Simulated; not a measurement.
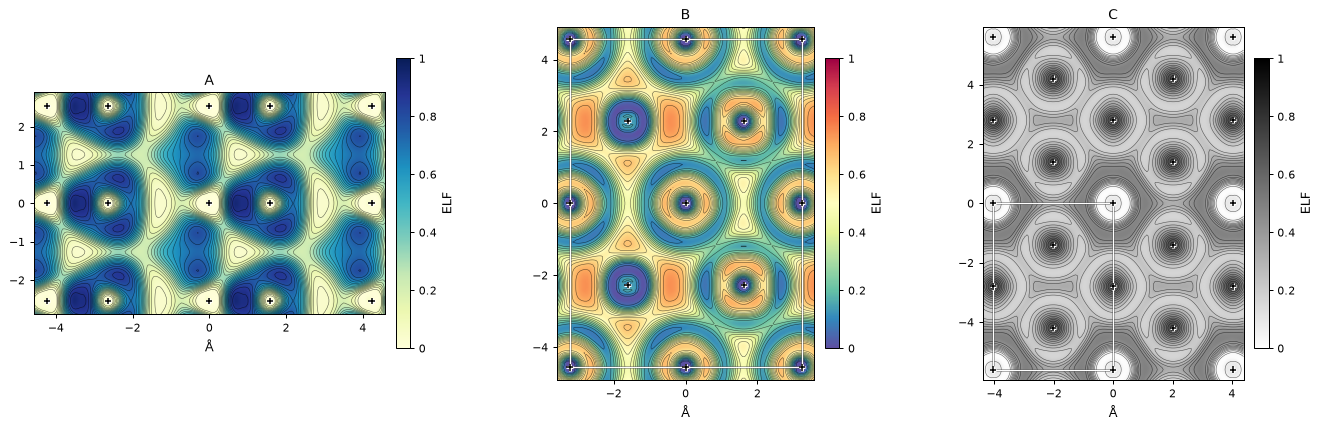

The ELF of 3 systems, each on a plane through atoms (crosses mark nuclei in the plane).

All numbers below come from DFT r2SCAN, scalar-relativistic, plane waves, PAW.

System 1: Ti₃Al, the (110) plane of the conventional cell. Space group Fm-3m; a structure from a database of computed crystals, not necessarily the ambient phase; spin-polarised.

```
Ti Al
1.0
     6.46072    0.00000    0.00000
     0.00000    6.46072    0.00000
     0.00000    0.00000    6.46072
Ti Al
12 4
Cartesian
  4.8455 1.6152 1.6152
  1.6152 4.8455 1.6152
  1.6152 1.6152 4.8455
  4.8455 4.8455 4.8455
  1.6152 1.6152 1.6152
  4.8455 4.8455 1.6152
  4.8455 1.6152 4.8455
  1.6152 4.8455 4.8455
  0.0000 0.0000 0.0000
  3.2304 3.2304 0.0000
  3.2304 0.0000 3.2304
  0.0000 3.2304 3.2304
  3.2304 0.0000 0.0000
  0.0000 3.2304 0.0000
  0.0000 0.0000 3.2304
  3.2304 3.2304 3.2304
```

System 2: AlNi₃, the (100) plane of the conventional cell. Space group Immm; a structure from a database of computed crystals, not necessarily the ambient phase; changed on purpose from its base cell (strain -0.0400 x Voigt [0, 0, 0, 1, 0, 0], atoms carried along); computed without spin polarisation.

System 3: BN, the (11̄0) plane of the standardised cell. Space group P2₁; a structure from a database of computed crystals, not necessarily the ambient phase; changed on purpose from its base cell (strain -0.0100 x Voigt [0, 0, 0, 0, 0, 1], atoms carried along); computed pressure about −5 GPa in this cell.

```cif
data_structure
_symmetry_space_group_name_H-M 'P 1'
_symmetry_Int_Tables_number 1
_cell_length_a 2.5650
_cell_length_b 4.4044
_cell_length_c 4.2269
_cell_angle_alpha 90.000
_cell_angle_beta 90.000
_cell_angle_gamma 90.286
_cell_volume 47.75
loop_
_atom_site_label
_atom_site_type_symbol
_atom_site_fract_x
_atom_site_fract_y
_atom_site_fract_z
_atom_site_occupancy
B1 B 0.00000 0.66667 0.00028 1
B2 B 0.50000 0.16667 0.00028 1
B3 B 0.50000 0.83333 0.50028 1
B4 B 0.00000 0.33333 0.50028 1
N1 N 0.00000 0.66667 0.37472 1
N2 N 0.50000 0.16667 0.37472 1
N3 N 0.50000 0.83333 0.87472 1
N4 N 0.00000 0.33333 0.87472 1
```

> Which map belongs to which system?

Panel A is system 3, BN: the plane holds B and N. B–N (1.58 Å): the ELF peaks at about 0.95 between the atoms; a polar covalent bond. Panel B is system 1, Ti₃Al: the plane holds Ti and Al. Ti–Ti (2.80 Å): the ELF is about 0.25 at the midpoint: no localised pair shows between them. Panel C is system 2, AlNi₃: the plane holds Al and Ni. Al–Ni (2.46 Å): the ELF is about 0.40 at the midpoint.

Cost: 3 timed runs behind this (r2SCAN single point; inputs of 4 atoms) needed 20 s to 1.7 min of wall time each, on one thread of Arm Neoverse V2. Launch command: `dft run input.yaml --threads 1 --pin off --max-ram 2560MiB --backend cpu --events-out ev --progress --plain --runs-dir out`. The hosts were shared with other jobs. The program was a development build.
